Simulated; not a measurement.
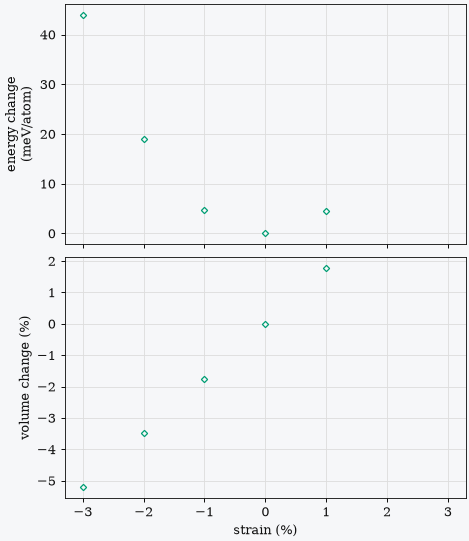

The figure shows the energy change and volume change against strain for ReB₂, space group P6_3/mmc (No. 194).

Structure:
```xyz
6
Lattice="2.9019 0.0000 0.0000 -1.4509 2.5131 0.0000 0.0000 0.0000 7.4642" Properties=species:S:1:pos:R:3 pbc="T T T"
Re    0.0000    1.6754    1.8661
Re    1.4509    0.8377    5.5982
B     0.0000    1.6754    4.0897
B     1.4509    0.8377    0.3576
B     0.0000    1.6754    7.1066
B     1.4509    0.8377    3.3745
```

Calculation: energy, stress and cell of a relaxed crystal along a series of strains, atoms and what the cell freedom names relaxed within the symmetry; plane waves with PAW datasets, Γ-centred k mesh; energies extrapolated to zero smearing. Level: r2SCAN, no spin polarisation.

- wave cutoff: 500 eV
- k mesh: 12×12×6
- occupations: Gaussian
- smearing width: 0.1 eV
- strain kind: biaxial in the ab plane
- cell freedom: length and tilt of c free

The points at strain 2 % and 3 % are left out of the plot. What values does the calculation give there?

```csv
strain (%),energy change (meV/atom),volume change (%)
2,17.15,3.55
3,37.33,5.35
```

Wall times with 6 atoms in the input: r2SCAN single point, 11 s; r2SCAN cell relaxation (6 runs), 58 to 69 s each. They ran on one thread of Intel Xeon Platinum 8259CL (Skylake/Cascade Lake). This isn't a like-for-like benchmark. The hosts were shared, and the program was a development build.
